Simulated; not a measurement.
Al₂Cu and related structures: several calculations on one system

**1. Relaxation**

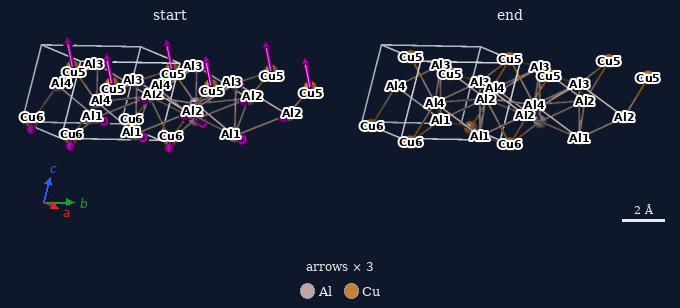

The structure of crystalline Al$_{2}$Cu (set up in P1) before (left) and after (right) a relaxation, at one scale. The purple arrows give the displacements, 3 times their true length.

Style: ball-and-stick. Shown: the cell of the calculation, reduced to other axes, repeated 2 × 2 × 1 with one cell outlined, slightly off an axis. Lengths and directions refer to the drawn axes.

Case: all atoms moved at random, sigma 0.25 Å for each component; relaxed back.

The calculation used DFT LDA, scalar-relativistic, plane waves, PAW. Settings: plane-wave cutoff 420 eV; k-point mesh 10 × 10 × 10; occupations gaussian; smearing width 0.15 eV; no spin polarisation; atoms relaxed in a fixed cell; force threshold 0.01 eV/Å; at most 80 steps.

**Summarise the run.**

Cu5 moves most: 0.56 Å roughly along [−1 0 1]. Largest moves by element: Cu 0.56 Å, Al 0.37 Å. The lattice vectors keep their values. Some distances before and after: Cu5–Cu6 3.219 → 2.393 Å, Al1–Cu6 3.255 → 2.531 Å, Al1–Cu6 (another image) 1.877 → 2.531 Å, Cu5–Cu6 (another image) 1.746 → 2.393 Å. New near contacts form, among them: Al1–Cu5 (3.06 → 2.53 Å), Al1–Cu6 (3.26 → 2.53 Å), Al4–Cu5 (3.14 → 2.53 Å), Cu5–Cu6 (3.22 → 2.39 Å). Among the angles between lasting bonds that change: Al2–Cu5–Cu6 149.8° → 118.2°, Al3–Cu5–Al4 100.5° → 77.1°, Al3–Cu5–Cu6 83.9° → 61.8°. The space group (tolerance 0.01 Å) goes from P1 (No. 1) to I4/mcm (No. 140). After 4 accepted moves (5 points after the start) the energy has fallen by 1145 meV per atom. The largest force component goes from 17 to 0.0009 eV/Å. 1 step only repeated the SCF at the same geometry. The run took 7 min on 2 threads of Intel(R) Xeon(R) Platinum 8259CL CPU @ 2.50GHz (Skylake/Cascade Lake), with other jobs on the host, peak memory 1.3 GiB.

**2. Relaxation**

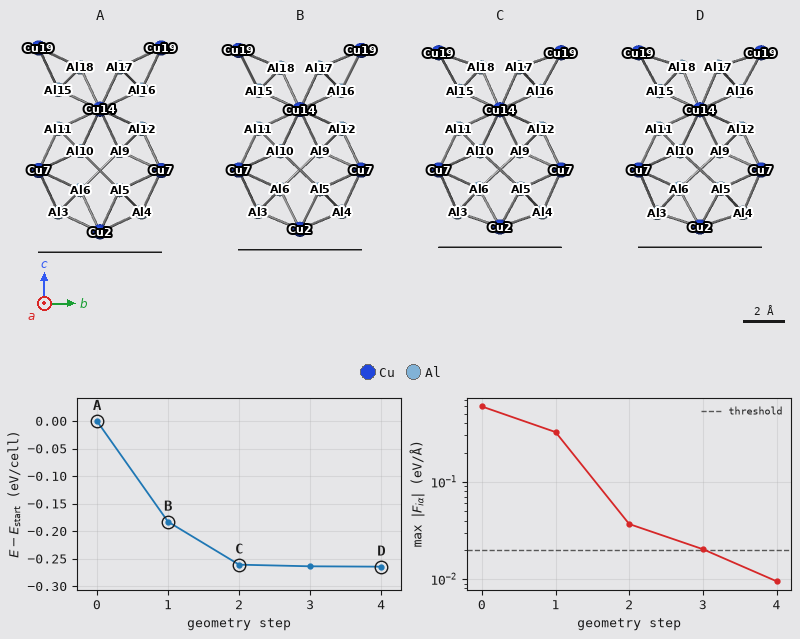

Frames of a relaxation of a slab of composition Al3Cu2 (cut from the I4/mcm phase), marked on the history of the run. A ball-and-stick model of the 2 × 1 repeat of the cell, outlined in the plane, without the vacuum (origin shifted), seen along the a axis.

Case: (1 0 0) slab, atoms relaxed. The slab is the (1 0 0) face of Al2Cu.

These are results of DFT PBEsol, scalar-relativistic, plane waves, PAW, not measurements.

Input
```yaml
crystal:
  lattice:
    - [4.8278486183, 0.0, 0.0]
    - [0.0, 5.9931013832, 0.0]
    - [0.0, 0.0, 23.9896520748]
  atoms:
    - { symbol: Cu, position: [0.75, 0.5, 0.3126347967] }
    - { symbol: Cu, position: [0.25, 0.5, 0.3126347967] }
    - { symbol: Al, position: [0.0, 0.1593199577, 0.3524361517] }
    - { symbol: Al, position: [0.5, 0.8406800423, 0.3524361517] }
    - { symbol: Al, position: [0.0, 0.6593199577, 0.3977435772] }
    - { symbol: Al, position: [0.5, 0.3406800423, 0.3977435772] }
    - { symbol: Cu, position: [0.25, 0.0, 0.4375449322] }
    - { symbol: Cu, position: [0.75, 0.0, 0.4375449322] }
    - { symbol: Al, position: [0.5, 0.6593199577, 0.4773462873] }
    - { symbol: Al, position: [0.0, 0.3406800423, 0.4773462873] }
    - { symbol: Al, position: [0.5, 0.1593199577, 0.5226537127] }
    - { symbol: Al, position: [0.0, 0.8406800423, 0.5226537127] }
    - { symbol: Cu, position: [0.75, 0.5, 0.5624550678] }
    - { symbol: Cu, position: [0.25, 0.5, 0.5624550678] }
    - { symbol: Al, position: [0.0, 0.1593199577, 0.6022564228] }
    - { symbol: Al, position: [0.5, 0.8406800423, 0.6022564228] }
    - { symbol: Al, position: [0.0, 0.6593199577, 0.6475638483] }
    - { symbol: Al, position: [0.5, 0.3406800423, 0.6475638483] }
    - { symbol: Cu, position: [0.25, 0.0, 0.6873652033] }
    - { symbol: Cu, position: [0.75, 0.0, 0.6873652033] }
basis:
  ecutwfc: 420
kpoints:
  mp_grid: { grid: [7, 6, 1] }
hamiltonian:
  xc: pbesol
scf:
  occupations: { method: gaussian, width: 0.1 }
output:
  forces: true
  eigenvalues: true
  write_density: true
  write_potential: true
  elf: true
  volumetric_format: npy
relax:
  adjacent_minimum: "off"
  f_tol: 0.02
  max_steps: 60
efield:
  axis: 3
  dipole_correction: true
  ramp_width: 0.04
```

Run as
```bash
dft run input.yaml --threads 2 --pin off --max-ram 5120MiB --backend cpu --events-out ev --progress --plain --runs-dir out
```

Question: What happens along the run?

Answer: The energy falls by 0.264 eV per cell of the calculation in 4 geometry steps. Largest force component: 0.6 eV/Å at the start, 0.0095 eV/Å at the end. The largest moves relative to the layer's centre, 0.24 Å, are those of Cu1, Cu2, Cu19 and Cu20. Cu1 goes along the normal (+c). By element the largest moves are Cu 0.24 Å, Al 0.09 Å. The cell stays as it was. Among the contacts that change: Al15–Cu19 2.557 → 2.448 Å, Al5–Cu7 2.557 → 2.491 Å, Al17–Cu19 2.557 → 2.518 Å, Al15–Al18 2.862 → 2.897 Å. Bond angles that change, for instance: Al17–Cu19–Al18 136.1° → 148.3°, Cu13–Al17–Cu19 145.0° → 137.4°, Al15–Cu19–Al17 77.1° → 84.4°. From step 0 to 1: Cu atoms move most (0.12 Å), energy −0.183 eV per cell of the calculation. From step 1 to 2: Cu atoms move most (0.11 Å), energy −78.0 meV per cell of the calculation. From step 2 to 4: Al atoms move most (0.04 Å), energy −3.6 meV per cell of the calculation.

```csv
step,"E − E(0), meV/atom","largest force component, eV/Å"
0,0.00,0.5962
1,-9.14,0.3252
2,-13.04,0.0368
3,-13.19,0.0203
4,-13.22,0.0095
```

**3. A change**

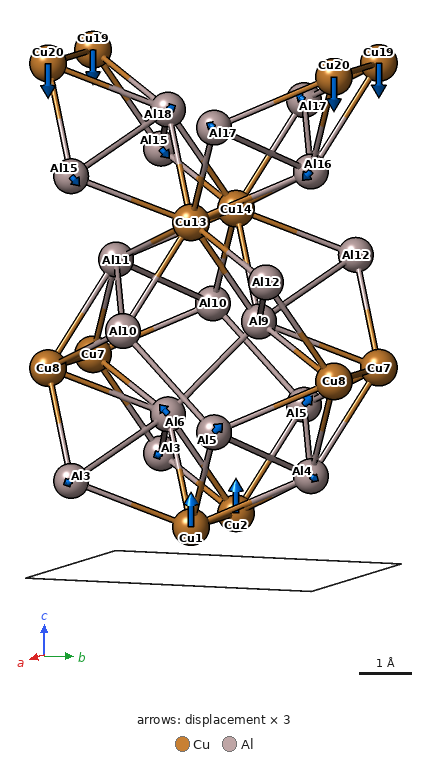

A (1 0 0) slab of Al2Cu as cut from the relaxed bulk. The blue arrows show how the atoms are displaced, magnified 3 times. The picture is a ball-and-stick view of the cell of the calculation, outlined in the plane, without the vacuum, seen slightly off an axis.

Computed with DFT PBEsol, scalar-relativistic, plane waves, PAW. (plane-wave cutoff 420 eV; occupations gaussian; smearing width 0.1 eV; no spin polarisation) The k-mesh is chosen for each cell (7×6×12, 7×6×1).

What was done to the structure, and with what result?

The atoms of the slab are relaxed at the bulk's in-plane cell. The slab isn't stoichiometric; relaxing it gains 0.074 J/m². The top spacing, between the Cu2 and Al2 planes, goes from 0.95 to 0.69 Å (−28.0 %), the bottom one (Cu2 to Al2) from 0.95 to 0.69 Å (−28.0 %). The lattice vectors keep their values. The largest moves relative to the layer's centre, 0.24 Å, are those of Cu1, Cu2, Cu19 and Cu20. Cu1 goes along the normal (+c). By element the largest moves are Cu 0.24 Å, Al 0.09 Å. Near-neighbour distances before and after: Al–Cu 2.557 → 2.448 to 2.581 Å, Al–Al 2.862 → 2.856 to 2.897 Å, Al–Al 2.701 → 2.707 Å.
